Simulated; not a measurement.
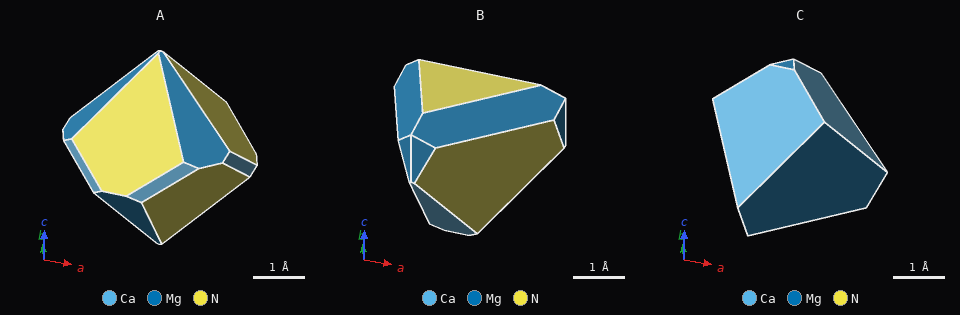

Computed Voronoi cells of the 3 sites of this structure, drawn to one scale and in one orientation; each face has the colour of the neighbour behind it.

CaMg2N2, space group P-3m1 (No. 164), a = 3.555 Å, b = 3.555 Å, c = 6.117 Å, α = 90.00°, β = 90.00°, γ = 120.00°

```json
{"site": "Ca", "Wyckoff": "1b", "x": "0.0000", "y": "0.0000", "z": "0.5000"}
{"site": "Mg", "Wyckoff": "2d", "x": "0.3333", "y": "0.6667", "z": "0.8589"}
{"site": "N", "Wyckoff": "2d", "x": "0.3333", "y": "0.6667", "z": "0.2343"}
```

Geometry: the structure of a calculation's input, shown in its standard cell.

Which cell belongs to which site?

Answer. A is Ca (12 faces above 1 % of the solid angle, 16.2 Å³, mostly facing N); B is Mg (10 faces above 1 % of the solid angle, 13.3 Å³, mostly facing N); C is N (7 faces above 1 % of the solid angle, 12.0 Å³, mostly facing Mg).

Time and hardware: the PBE single point behind this (5 atoms in its input) took 2.6 s (wall time) on one thread of Intel Xeon 6975P-C (Granite Rapids), with a peak memory of 0.5 GiB. The host was shared with other jobs. The program was a development build.
